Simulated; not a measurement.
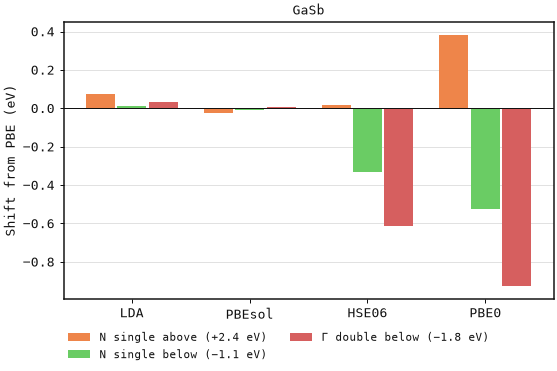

Levels near the Fermi level of GaSb, space group I-4m2 (No. 119), 2 atoms in the primitive cell (a = 5.507 Å, c = 3.181 Å (tetragonal axes)), a metal, by five methods on one cell, as shifts from PBE. Each level is counted from the Fermi level of its run and named by k point, degeneracy (spin aside) and side; the legend gives its PBE energy. In reduced coordinates of the cell that was run, N is (0, 0.5, 0).

Q: Which method departs most from PBE, and how?

A: PBE0: it moves N single above by +0.38 eV, N single below by −0.52 eV and Γ double below by −0.93 eV. Exact exchange pushes filled levels down from the Fermi level and so widens the occupied bands.

| method | N single above (eV) | N single below (eV) | Γ double below (eV) |
| --- | --- | --- | --- |
| LDA | 2.51 | −1.11 | −1.81 |
| PBE | 2.43 | −1.12 | −1.84 |
| PBEsol | 2.41 | −1.13 | −1.84 |
| HSE06 | 2.45 | −1.45 | −2.46 |
| PBE0 | 2.82 | −1.64 | −2.77 |

Settings. LDA: built-in PAW, 10×10×10 k mesh, 420 eV cutoff, Fermi-Dirac smearing of 0.05 eV. PBE: built-in PAW, 10×10×10 k mesh, 420 eV cutoff, Fermi-Dirac smearing of 0.05 eV. PBEsol: built-in PAW, 10×10×10 k mesh, 420 eV cutoff, Fermi-Dirac smearing of 0.05 eV. HSE06: built-in PAW, 6×6×6 k mesh, 420 eV cutoff, Fermi-Dirac smearing of 0.05 eV. PBE0: built-in PAW, 6×6×6 k mesh, 420 eV cutoff, Fermi-Dirac smearing of 0.05 eV. No run carries moments or holds spin-orbit coupling.

Spin-orbit coupling is left out, which matters for Sb. The usual form of GaSb is zincblende. LDA, PBEsol, HSE06 and PBE0: the PAW data sets were made with another functional. HSE06 and PBE0: the k mesh is coarse, so the values aren't converged, least of all with exact exchange. PBE0: unscreened exact exchange wrongly thins out the states at the Fermi level of a metal. The meshes or smearings differ, which moves the Fermi levels by some hundredths of an eV or more.

Wall-clock times with 2 atoms in the input: LDA single point, 4.6 s on 2 threads; PBE single point, 6.2 s on 2 threads; PBEsol single point, 6.5 s on 2 threads; HSE06 single point, 19 s on one NVIDIA H100 GPU, with 2 threads; PBE0 single point, 67 s on 2 threads. They ran on 2 threads of various AMD EPYC, Arm Neoverse and Intel Xeon processors, plus one NVIDIA H100 GPU for one of the runs. Launch command of the longest: `dft run input.yaml --threads 2 --pin off --max-ram 5632MiB --backend cpu --events-out ev --progress --plain --runs-dir out`. Each time covers all that its run computed. The hosts were shared, and the program was a development build.
